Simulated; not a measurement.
**What a change does: single-point calculation on MgO**

System: MgO (P2₁, 4 atoms in the cell).
Method of run 1: DFT PBE, scalar-relativistic, plane waves, PAW, PAW set soft_1, no spin polarisation.

The structure derives from a Materials Project entry. Text and figures count atoms from 1; the logs count them from 0 in places.

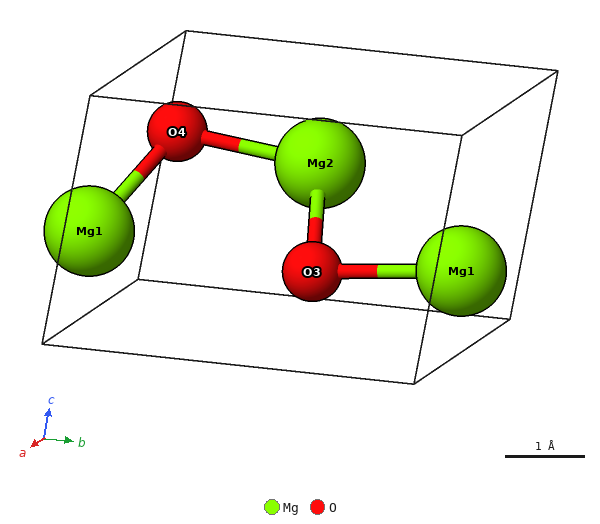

The structure as given in the input (ball-and-stick view of the cell of the calculation, set on other vectors, seen slightly off an axis; atoms are numbered from 1 in the order of the input).

## Input, run 1
```yaml
crystal:
  lattice:
    - [3.3152854007, 0.0, 0.0]
    - [-1.6576427004, 2.8711213778, 0.0]
    - [0.0, 0.0, 5.1215474231]
  atoms:
    - { symbol: Mg, position: [0.2995504198, 0.6666666667, 0.0063188067] }
    - { symbol: Mg, position: [0.7004495802, 0.3333333333, 0.5063188067] }
    - { symbol: O, position: [0.3645469709, 0.6666666667, 0.3982811933] }
    - { symbol: O, position: [0.6354530291, 0.3333333333, 0.8982811933] }
basis:
  ecutwfc: 520.0
kpoints:
  mp_grid: { grid: [9, 9, 6] }
hamiltonian:
  xc: pbe
  pseudopotentials: { kind: paw, paw: { folder: soft_1 } }
scf:
  occupations: { method: gaussian, width: 0.05 }
output:
  forces: true
  stress: true
  eigenvalues: true
```

Command:
```bash
dft run input.yaml --threads 1 --pin off --max-ram 2048MiB --backend cpu --events-out ev --progress --plain --runs-dir out
```

Hardware: 1 thread of Arm Neoverse N1, 98 GiB of memory available, shared host.

## Output, shortened to warnings, some set-up lines, iterations and results (run 1)
```
Basis set: ecut = 520 eV, 1339 PW (Γ), exchange–correlation on 50×50×80 points (8 copies of the dense FFT grid, shifted against one another)
Symmetry: 2 space group operations
k-points: 164 of 486 (time reversal used)
Initial density: superposition of atomic densities (chi_scale 0.1, normalization cell, long waves kept (reshape's long-wave potential 0.00 eV rms))
[...]
SCF iter   1: F=—  HF=-4988.221412 eV  |F-HF|=—  |Δ(HF+E_count)|=         —  Δρ=6.84e-2  dr2=1.86e0  ethr=3.10e-3  ⟨swp⟩=6.0  Hψ=15780  notcnv=0
SCF iter   2: F=—  HF=-4987.947642 eV  |F-HF|=—  |Δ(HF+E_count)|=   2.74e-1  Δρ=3.64e-2  dr2=5.41e-1  ethr=3.10e-3  ⟨swp⟩=3.0  Hψ=7664  notcnv=0
SCF iter   3: F=—  HF=-4987.955060 eV  |F-HF|=—  |Δ(HF+E_count)|=   7.42e-3  Δρ=1.18e-2  dr2=8.44e-2  ethr=1.69e-3  ⟨swp⟩=2.9  Hψ=5980  notcnv=0
SCF iter   4: F=—  HF=-4987.950773 eV  |F-HF|=—  |Δ(HF+E_count)|=   4.29e-3  Δρ=4.73e-3  dr2=7.17e-3  ethr=2.64e-4  ⟨swp⟩=2.0  Hψ=5217  notcnv=0
SCF iter   5: F=—  HF=-4987.952378 eV  |F-HF|=—  |Δ(HF+E_count)|=   1.60e-3  Δρ=1.12e-3  dr2=4.54e-4  ethr=2.24e-5  ⟨swp⟩=2.0  Hψ=4899  notcnv=0
SCF iter   6: F=—  HF=-4987.953362 eV  |F-HF|=—  |Δ(HF+E_count)|=   9.84e-4  Δρ=1.27e-4  dr2=6.07e-6  ethr=1.42e-6  ⟨swp⟩=2.0  Hψ=4884  notcnv=0
SCF iter   7: F=—  HF=-4987.953387 eV  |F-HF|=—  |Δ(HF+E_count)|=   2.53e-5  Δρ=2.60e-5  dr2=2.85e-7  ethr=1.90e-8  ⟨swp⟩=2.0  Hψ=5576  notcnv=0
SCF iter   8: F=-4987.953387 eV  HF=-4987.953387 eV  |F-HF|=9.21e-9  |Δ(HF+E_count)|=   4.03e-7  Δρ=5.01e-6  dr2=9.11e-9  ethr=3.13e-10  ⟨swp⟩=7.0  Hψ=15974  notcnv=0
SCF 1 converged in 8 iterations: F = -4987.953387 eV  dr2 = 9.11e-9
SCF converged after 8 iterations
Free energy (F): -4987.953387 eV
Harris-Foulkes:  -4987.953387 eV  (|F-HF|=9.21e-9)
Internal energy: -4987.953387 eV  (E = F + TS)
E sigma→0 (E₀):  -4987.953387 eV
Fermi energy:    6.341592 eV
--- Per-component energies (eV) ---
  E_band       = -681.219359
  E_kinetic    = 482.367276
  E_local      = -3945.734768  (includes V_loc(G=0)·N_el)
  E_nonlocal   = 494.272150
  E_hartree    = 1357.159562
  E_xc         = -199.391807
  E_vxc        = -255.217194  (∫ρ·V_xc dr)
  E_paw        = -926.446202  (= ΣΔE_a)
  E_vpaw       = -171.229165  (= ΣTr[D̂ρ^β])
  E_aug_tail   = 0.000445  (compensation charges beyond the density's cutoff)
  E_ewald      = -2250.180043
  E_smearing   = -0.000000  (= −TS)
  E_closure    = -0.000000  (closes the sum)
  Σ components = -4987.953387   (vs F -4987.953387, Δ=0.00e0)
--- Forces (eV/Å), atoms counted from 1 ---
  atom   1  Mg     0.34394899     0.03780696     0.06263679
  atom   2  Mg    -0.34394899    -0.03780696     0.06263679
  atom   3  O     -0.20989976     0.02188823    -0.06267418
  atom   4  O      0.20989976    -0.02188823    -0.06267418
  max |Σ_I F_I| component: 7.48e-5 eV/Å
--- Stress (GPa, compression-positive) ---
       -0.723181       0.019152       0.000000
        0.019145      -0.047287       0.000000
        0.000000       0.000000       0.088274
  P = ⅓ Tr σ = -0.2274 GPa (-2.274 kbar)
```

The input of run 2 differs as follows (lines with − go, lines with + come):
```diff
+  symmetry: { detect: false }
-  ecutwfc: 520.0
+  ecutwfc: "200 eV"
```

Predict how the results change.

The free energy of run 2 is 3796.2 meV per atom higher, which measures how much it depends on this numerical setting. The gap on the mesh goes from 3.33 to 2.99 eV. The pressure goes from −0.23 to −7.55 GPa. The largest force goes from 0.352 to 0.419 eV/Å. More plane waves can only lower the energy of a fixed Hamiltonian, so the higher cutoff gives the lower value. The lower cutoff gives the lower pressure, as an incomplete plane-wave basis does (Pulay stress). The number of SCF iterations is the same. The irreducible k-points go from 164 to 244. The plane waves at Γ go from 1339 to 311. On the same kind of shared host run 2 took about 0.38 times as long.

## Output, shortened to warnings, some set-up lines, iterations and results (run 2)
```
Warning: basis.ecutwfc = 200 eV is below the records' recommended 420 eV, and the density's cutoff is lower with it unless basis.ecutrho_ratio is high enough to keep the records' density cutoff: compare with a run at a higher cutoff
Basis set: ecut = 200 eV, 311 PW (Γ), exchange–correlation on 32×32×48 points (8 copies of the dense FFT grid, shifted against one another)
Symmetry: 1 space group operations
k-points: 244 of 486 (time reversal used)
Initial density: superposition of atomic densities (chi_scale 0.1, normalization cell, long waves kept (reshape's long-wave potential 0.00 eV rms))
[...]
SCF iter   1: F=—  HF=-4973.554943 eV  |F-HF|=—  |Δ(HF+E_count)|=         —  Δρ=1.32e-1  dr2=3.27e0  ethr=3.10e-3  ⟨swp⟩=5.0  Hψ=18714  notcnv=0
SCF iter   2: F=—  HF=-4972.905675 eV  |F-HF|=—  |Δ(HF+E_count)|=   6.49e-1  Δρ=6.07e-2  dr2=7.88e-1  ethr=3.10e-3  ⟨swp⟩=2.0  Hψ=9436  notcnv=0
SCF iter   3: F=—  HF=-4972.767801 eV  |F-HF|=—  |Δ(HF+E_count)|=   1.38e-1  Δρ=1.03e-2  dr2=6.73e-2  ethr=2.46e-3  ⟨swp⟩=2.0  Hψ=7233  notcnv=0
SCF iter   4: F=—  HF=-4972.766447 eV  |F-HF|=—  |Δ(HF+E_count)|=   1.35e-3  Δρ=1.60e-3  dr2=1.12e-3  ethr=2.10e-4  ⟨swp⟩=2.0  Hψ=7200  notcnv=0
SCF iter   5: F=—  HF=-4972.768311 eV  |F-HF|=—  |Δ(HF+E_count)|=   1.86e-3  Δρ=3.27e-4  dr2=4.72e-5  ethr=3.50e-6  ⟨swp⟩=2.0  Hψ=7299  notcnv=0
SCF iter   6: F=—  HF=-4972.768696 eV  |F-HF|=—  |Δ(HF+E_count)|=   3.85e-4  Δρ=9.59e-5  dr2=3.63e-6  ethr=1.47e-7  ⟨swp⟩=2.0  Hψ=8784  notcnv=0
SCF iter   7: F=—  HF=-4972.768703 eV  |F-HF|=—  |Δ(HF+E_count)|=   7.40e-6  Δρ=1.99e-5  dr2=1.72e-7  ethr=1.14e-8  ⟨swp⟩=2.1  Hψ=6701  notcnv=0
SCF iter   8: F=-4972.768704 eV  HF=-4972.768704 eV  |F-HF|=5.29e-9  |Δ(HF+E_count)|=   3.28e-7  Δρ=4.01e-6  dr2=7.53e-9  ethr=3.13e-10  ⟨swp⟩=5.0  Hψ=18740  notcnv=0
SCF 1 converged in 8 iterations: F = -4972.768704 eV  dr2 = 7.53e-9
SCF converged after 8 iterations
Free energy (F): -4972.768704 eV
Harris-Foulkes:  -4972.768704 eV  (|F-HF|=5.29e-9)
Internal energy: -4972.768704 eV  (E = F + TS)
E sigma→0 (E₀):  -4972.768704 eV
Fermi energy:    6.230341 eV
--- Per-component energies (eV) ---
  E_band       = -698.122056
  E_kinetic    = 527.036317
  E_local      = -3914.869363  (includes V_loc(G=0)·N_el)
  E_nonlocal   = 458.723091
  E_hartree    = 1337.861983
  E_xc         = -211.200005
  E_vxc        = -270.420627  (∫ρ·V_xc dr)
  E_paw        = -920.132821  (= ΣΔE_a)
  E_vpaw       = -174.308587  (= ΣTr[D̂ρ^β])
  E_aug_tail   = -0.007862  (compensation charges beyond the density's cutoff)
  E_ewald      = -2250.180043
  E_smearing   = -0.000000  (= −TS)
  E_closure    = 0.000000  (closes the sum)
  Σ components = -4972.768704   (vs F -4972.768704, Δ=0.00e0)
--- Forces (eV/Å), atoms counted from 1 ---
  atom   1  Mg     0.40279802     0.00514378     0.11481343
  atom   2  Mg    -0.40279800    -0.00514378     0.11481325
  atom   3  O     -0.25552359     0.05377876    -0.11467553
  atom   4  O      0.25552347    -0.05377877    -0.11467507
  max |Σ_I F_I| component: 2.76e-4 eV/Å
--- Stress (GPa, compression-positive) ---
       -7.958781       0.389784      -0.000000
        0.389775      -7.452664      -0.000000
       -0.000000      -0.000000      -7.250715
  P = ⅓ Tr σ = -7.5541 GPa (-75.541 kbar)
```

## The two runs side by side

| quantity | run 1 | run 2 |
| --- | --- | --- |
| outcome | converged | converged |
| free energy per atom (eV) | −1246.9883 | −1243.1922 |
| gap on the mesh (eV) | 3.33 | 2.99 |
| pressure (GPa) | −0.23 | −7.55 |
| largest force (eV/Å) | 0.352 | 0.419 |
| SCF iterations | 8 | 8 |
| irreducible k-points | 164 | 244 |
| plane waves at Γ | 1339 | 311 |
| wall time (shared host) | 34 s | 13 s |

For run 2: These settings are looser than, or depart from, a standard set-up, so the numbers are not reference values for this system. Warnings: the cutoff is below the recommended one.
